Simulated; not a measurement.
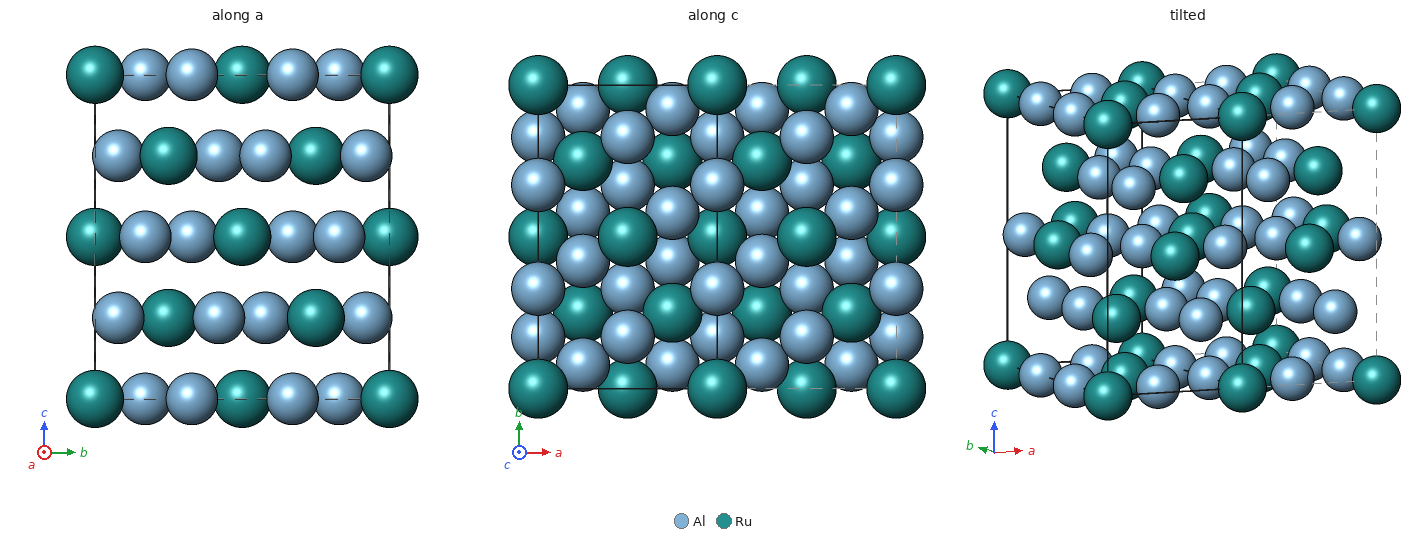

We look at a spheres-only model of the crystal along the a axis, along the c axis and slightly off an axis. The picture spans 2×1×1 cells, one conventional unit cell being drawn with solid lines. Cell: a = 4.705 Å, b = 7.980 Å, c = 8.783 Å, α = 90.00°, β = 90.00°, γ = 90.00°.

The stoichiometry is Al₂Ru. The atoms follow space group Fddd (No. 70); the Bravais lattice is face-centred orthorhombic. Cell content 16 Al, 8 Ru; Z = 8. About every Al there are five Al and five Ru (about 2.6 to 2.7 Å to Al, 2.6 to 2.7 Å to Ru). Ru is coordinated by ten Al at about 2.6 to 2.7 Å. Some metal-metal contacts may not be counted.

The structure was taken from a structure listed in the Materials Project. Earlier steps of the study may have refined or changed the cell and positions. It went into a calculation with the program.

Run time: a run of the PBEsol single point behind this (6 atoms in its input) took 2.1 s (wall time) on 2 threads of Intel Xeon 6975P-C (Granite Rapids), with a peak memory of 0.47 GiB. The host was shared, so the time is rough. The program was a development build.
